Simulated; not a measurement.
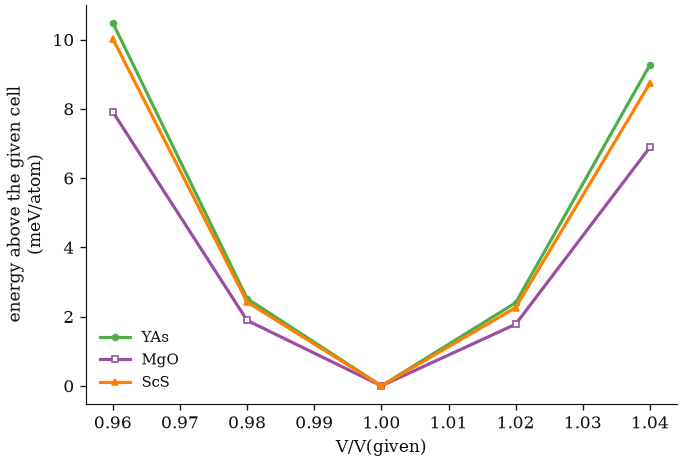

**Figure.** Energy above the given cell against V/V(given), with one curve for each compound, for MgO, ScS and YAs (all in space group Fm-3m (No. 225)).

Settings that differ: YAs: k mesh 8×8×8; MgO: k mesh 10×10×10; ScS: k mesh 8×8×8; V(given) differs: YAs 23.52 Å³/atom, MgO 9.24 Å³/atom, ScS 16.75 Å³/atom.

For YAs, the energy above the given cell is 10.48 meV/atom at V/V(given) 0.96 and 9.27 meV/atom at 1.04; the lowest computed point is at V/V(given) 1.00 (0.00 meV/atom), and no other minimum shows. For MgO, the energy above the given cell is 7.91 meV/atom at V/V(given) 0.96 and 6.89 meV/atom at 1.04; the lowest computed point is at V/V(given) 1.00 (0.00 meV/atom), and no other minimum shows. For ScS, the energy above the given cell is 10.02 meV/atom at V/V(given) 0.96 and 8.74 meV/atom at 1.04; the lowest computed point is at V/V(given) 1.00 (0.00 meV/atom), and no other minimum shows.

Computed with an electronic-structure code: plane-wave density functional theory, PAW datasets, Gaussian smearing 0.05 eV: equation of state, the given zero-pressure cell scaled in volume with shape and atoms relaxed (as far as symmetry leaves them free). Level: revPBE with D3(BJ), no spin polarisation.

| setting | value |
| --- | --- |
| exact exchange fraction | 0 |
| fraction rule | fixed |
| exchange screening | 0 1/Å |
| wave cutoff | 420 eV |

Input of one of the runs behind the figure:
```
crystal:
  lattice:
    - [0.0, 2.098459152, 2.098459152]
    - [2.098459152, 0.0, 2.098459152]
    - [2.098459152, 2.098459152, 0.0]
  atoms:
    - { symbol: Mg, position: [0.0, 0.0, 0.0] }
    - { symbol: O, position: [0.5, 0.5, 0.5] }
basis:
  ecutwfc: 420
  ecutrho_ratio: 4
kpoints:
  mp_grid: { grid: [10, 10, 10] }
hamiltonian:
  xc: revpbe
  dispersion: d3bj
scf:
  occupations: { method: gaussian, width: 0.05 }
output:
  forces: true
  stress: true
  eigenvalues: true
```

Run as:
```bash
dft run input.yaml --threads 4 --pin off --max-ram 8192MiB --backend cpu --events-out ev --progress --plain --runs-dir out
```

Timing: 15 of the runs behind this (inputs of 2 atoms) needed 0.38 to 0.53 s of wall time each (median 0.42 s), on 4 threads of Arm Neoverse V1 or Arm Neoverse V2. The hosts were shared, and the program was a development build.
